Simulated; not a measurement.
B$_{16}$P$_{16}$H: several calculations on one system

## 1. Relaxation

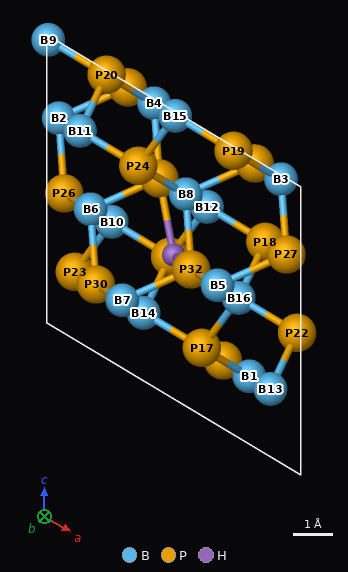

Starting structure of a defect cell of composition B16P16H (cell charge +1). A ball-and-stick model of the cell of the calculation (origin shifted), seen along the b axis.

Case: H interstitial, charge +1, atoms relaxed.

Method: DFT PBE, scalar-relativistic, plane waves, PAW.

The input:
```yaml
crystal:
  lattice:
    - [-4.7996152817, -2.771059175, -5.3056159552]
    - [4.7996152817, 2.771059175, -5.3056159552]
    - [3.1997435212, -5.5421183498, 5.3056159552]
  atoms:
    - { symbol: B, position: [0.208143776, 0.0414771093, 0.75] }
    - { symbol: B, position: [0.458143776, 0.2914771093, 0.25] }
    - { symbol: B, position: [0.333143776, 0.6664771093, 0.5] }
    - { symbol: B, position: [0.833143776, 0.1664771093, 0.5] }
    - { symbol: B, position: [0.083143776, 0.4164771093, 1.0] }
    - { symbol: B, position: [0.583143776, 0.9164771093, 1.0] }
    - { symbol: B, position: [0.708143776, 0.5414771093, 0.75] }
    - { symbol: B, position: [0.958143776, 0.7914771093, 0.25] }
    - { symbol: B, position: [0.4164771093, 0.083143776, 0.5] }
    - { symbol: B, position: [0.6664771093, 0.333143776, 0.0] }
    - { symbol: B, position: [0.5414771093, 0.708143776, 0.25] }
    - { symbol: B, position: [0.0414771093, 0.208143776, 0.25] }
    - { symbol: B, position: [0.2914771093, 0.458143776, 0.75] }
    - { symbol: B, position: [0.7914771093, 0.958143776, 0.75] }
    - { symbol: B, position: [0.9164771093, 0.583143776, 0.5] }
    - { symbol: B, position: [0.1664771093, 0.833143776, 0.0] }
    - { symbol: P, position: [0.0210228907, 0.854356224, 0.75] }
    - { symbol: P, position: [0.2710228907, 0.104356224, 0.25] }
    - { symbol: P, position: [0.1460228907, 0.479356224, 0.5] }
    - { symbol: P, position: [0.6460228907, 0.979356224, 0.5] }
    - { symbol: P, position: [0.8960228907, 0.229356224, 1.0] }
    - { symbol: P, position: [0.3960228907, 0.729356224, 1.0] }
    - { symbol: P, position: [0.5210228907, 0.354356224, 0.75] }
    - { symbol: P, position: [0.7710228907, 0.604356224, 0.25] }
    - { symbol: P, position: [0.229356224, 0.8960228907, 0.5] }
    - { symbol: P, position: [0.479356224, 0.1460228907, 0.0] }
    - { symbol: P, position: [0.354356224, 0.5210228907, 0.25] }
    - { symbol: P, position: [0.854356224, 0.0210228907, 0.25] }
    - { symbol: P, position: [0.104356224, 0.2710228907, 0.75] }
    - { symbol: P, position: [0.604356224, 0.7710228907, 0.75] }
    - { symbol: P, position: [0.729356224, 0.3960228907, 0.5] }
    - { symbol: P, position: [0.979356224, 0.6460228907, 0.0] }
    - { symbol: H, position: [0.9100001367, 0.9047770746, 0.0144541504] }
total_charge: 1
basis:
  ecutwfc: 420
  xc_grid: 2
kpoints:
  mp_grid: { grid: [2, 2, 2], shift: [0.5, 0.5, 0.5] }
hamiltonian:
  xc: pbe
scf:
  occupations: { method: gaussian, width: 0.02 }
output:
  forces: true
  stress: false
  eigenvalues: true
  write_density: true
  write_potential: true
  elf: true
  volumetric_format: npy
relax:
  adjacent_minimum: "off"
  f_tol: 0.02
  max_steps: 60
```

Run as
```bash
dft run input.yaml --threads 4 --pin off --max-ram 10240MiB --backend cpu --events-out ev --progress --plain --runs-dir out
```

What does the optimiser find from here?

Answer. H33 moves most: 1.55 Å along [−1 −1 3]. By element the largest moves are H 1.55 Å, P 0.32 Å, B 0.27 Å. The cell doesn't change. Some distances before and after: B8–H33 2.370 → 1.289 Å, B8–P28 1.964 → 2.543 Å, P28–H33 2.010 → 1.503 Å, P32–H33 2.044 → 2.149 Å. Among the angles between lasting bonds that change: P28–B4–P31 109.1° → 99.4°, B3–P25–B8 109.1° → 100.9°, P26–B6–P28 109.1° → 101.7°. Over 15 accepted moves (16 points after the start) the energy falls by 1.210 eV per cell of the calculation. The largest force component goes from 0.38 to 0.011 eV/Å. 1 step only repeated the SCF at the same geometry. The run took 2.2 min on 4 threads of Arm Neoverse V1 (shared host), peak memory 0.99 GiB.

After the run, drawn alike:

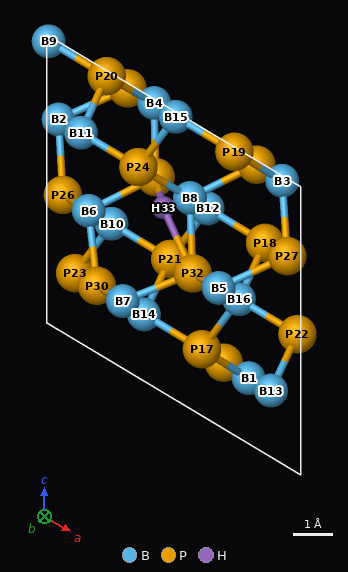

Limits of the set-up: the periodic images lie only 7.7 Å apart, so the values are limited by the cell's size; the cell is charged, on a uniform background, and energies carry no finite-size correction.

## 2. Relaxation

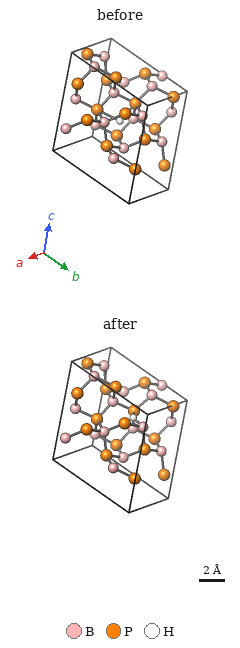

The structure of a defect cell of composition B16P16H (cell charge +1) before (top) and after (bottom) a relaxation, at one scale.

Style: ball-and-stick. Shown: the cell of the calculation (origin shifted), slightly off an axis.

All numbers below come from DFT PBE, scalar-relativistic, plane waves, PAW; settings changed.

Input
```yaml
crystal:
  lattice:
    - [-4.7996152817, -2.771059175, -5.3056159552]
    - [4.7996152817, 2.771059175, -5.3056159552]
    - [3.1997435212, -5.5421183498, 5.3056159552]
  atoms:
    - { symbol: B, position: [0.208143776, 0.0414771093, 0.75] }
    - { symbol: B, position: [0.458143776, 0.2914771093, 0.25] }
    - { symbol: B, position: [0.333143776, 0.6664771093, 0.5] }
    - { symbol: B, position: [0.833143776, 0.1664771093, 0.5] }
    - { symbol: B, position: [0.083143776, 0.4164771093, 1.0] }
    - { symbol: B, position: [0.583143776, 0.9164771093, 1.0] }
    - { symbol: B, position: [0.708143776, 0.5414771093, 0.75] }
    - { symbol: B, position: [0.958143776, 0.7914771093, 0.25] }
    - { symbol: B, position: [0.4164771093, 0.083143776, 0.5] }
    - { symbol: B, position: [0.6664771093, 0.333143776, 0.0] }
    - { symbol: B, position: [0.5414771093, 0.708143776, 0.25] }
    - { symbol: B, position: [0.0414771093, 0.208143776, 0.25] }
    - { symbol: B, position: [0.2914771093, 0.458143776, 0.75] }
    - { symbol: B, position: [0.7914771093, 0.958143776, 0.75] }
    - { symbol: B, position: [0.9164771093, 0.583143776, 0.5] }
    - { symbol: B, position: [0.1664771093, 0.833143776, 0.0] }
    - { symbol: P, position: [0.0210228907, 0.854356224, 0.75] }
    - { symbol: P, position: [0.2710228907, 0.104356224, 0.25] }
    - { symbol: P, position: [0.1460228907, 0.479356224, 0.5] }
    - { symbol: P, position: [0.6460228907, 0.979356224, 0.5] }
    - { symbol: P, position: [0.8960228907, 0.229356224, 1.0] }
    - { symbol: P, position: [0.3960228907, 0.729356224, 1.0] }
    - { symbol: P, position: [0.5210228907, 0.354356224, 0.75] }
    - { symbol: P, position: [0.7710228907, 0.604356224, 0.25] }
    - { symbol: P, position: [0.229356224, 0.8960228907, 0.5] }
    - { symbol: P, position: [0.479356224, 0.1460228907, 0.0] }
    - { symbol: P, position: [0.354356224, 0.5210228907, 0.25] }
    - { symbol: P, position: [0.854356224, 0.0210228907, 0.25] }
    - { symbol: P, position: [0.104356224, 0.2710228907, 0.75] }
    - { symbol: P, position: [0.604356224, 0.7710228907, 0.75] }
    - { symbol: P, position: [0.729356224, 0.3960228907, 0.5] }
    - { symbol: P, position: [0.979356224, 0.6460228907, 0.0] }
    - { symbol: H, position: [0.9100001367, 0.9047770746, 0.0144541504] }
total_charge: 1
basis:
  ecutwfc: 420
  xc_grid: 2
kpoints:
  mp_grid: { grid: [3, 3, 3], shift: [0.5, 0.5, 0.5] }
hamiltonian:
  xc: pbe
scf:
  occupations: { method: tetrahedron }
output:
  forces: true
  eigenvalues: true
relax:
  adjacent_minimum: "off"
  f_tol: 0.02
  max_steps: 60
```

Launched with:
```bash
dft run input.yaml --threads 4 --pin off --max-ram 10240MiB --backend cpu --events-out ev --progress --plain --runs-dir out
```

Q: Summarise the run.

A: The atom that moves furthest is H33 (1.53 Å along [1 2 3]). Largest moves by element: H 1.53 Å, P 0.33 Å, B 0.28 Å. The cell doesn't change. Near-neighbour distances that change, for instance: P32–H33 2.044 → 2.955 Å, B12–H33 2.073 → 1.293 Å, B12–P28 1.986 → 2.582 Å, P28–H33 2.010 → 1.503 Å. New near contacts form, among them: B12–H33 (2.07 → 1.29 Å). Near contacts open, among them: B12–P28 (1.99 → 2.58 Å). Bond angles that change, for instance: P22–B6–P28 109.9° → 100.3°, B5–P21–B12 109.9° → 101.8°, B4–P28–B6 109.1° → 117.0°. The energy falls by 1.199 eV per cell of the calculation in 12 geometry steps. Largest force component: 0.39 eV/Å at the start, 0.018 eV/Å at the end. Cost: 2.4 min on 4 threads of Arm Neoverse V1, on a shared host, peak memory 1.2 GiB.

Limits of the set-up: the periodic images lie only 7.7 Å apart, so the values are limited by the cell's size; the cell is charged, on a uniform background, and energies carry no finite-size correction.

## 3. Path

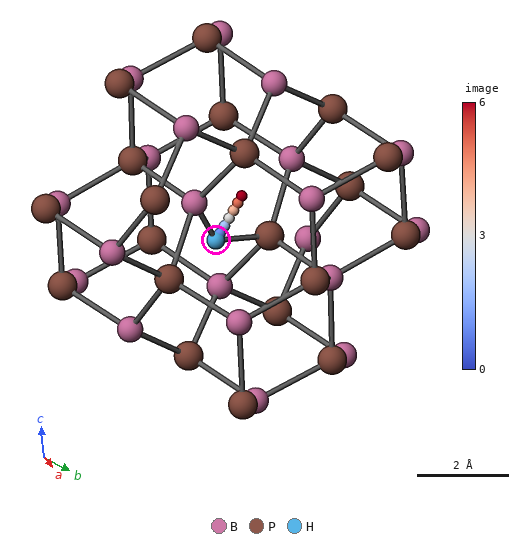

NEB run on a defect cell of composition B$_{16}$P$_{16}$H (cell charge +1) (33 atoms in the cell). Images are numbered from 0 (start) to 6 (end). The start is drawn whole; smaller spheres mark the moving atoms (H) in the later images, joined by lines and coloured by the number of the image. A ball-and-stick model of the atoms within 4.8 Å of the middle of the path, seen slightly off an axis. The moving atom is ringed, with any periodic copies. Bonds to atoms that aren't drawn are left out.

All numbers below come from DFT PBE, scalar-relativistic, plane waves, PAW. Set-up: plane-wave cutoff 420 eV; k-point mesh 2 × 2 × 2; Gaussian smearing 0.02 eV; 5 movable images; climbing image.

**Describe the path and its energy.**

The H atom travels furthest, 1.14 Å from end to end, along [1 1 2], on a straight line. At the highest image its nearest neighbour (B) is 1.28 Å away, against 1.29 Å at the start, and the surrounding atoms stand up to 0.11 Å off the mean of their end positions. The barrier is about 0.043 eV in both directions, with image 3 at the top; the ends have the same energy. The band converged in 5 iterations. The largest component of the band force went from 2.3 to 0.026 eV/Å. The climbing image converged on the top of the path. Its curvatures weren't checked.

Limits of the set-up: the periodic images lie only 7.7 Å apart, so the values are limited by the cell's size; the cell is charged, on a uniform background, and energies carry no finite-size correction.

The run took 3.3 min on 4 threads of Arm Neoverse V1 (shared host), peak memory 1.8 GiB.
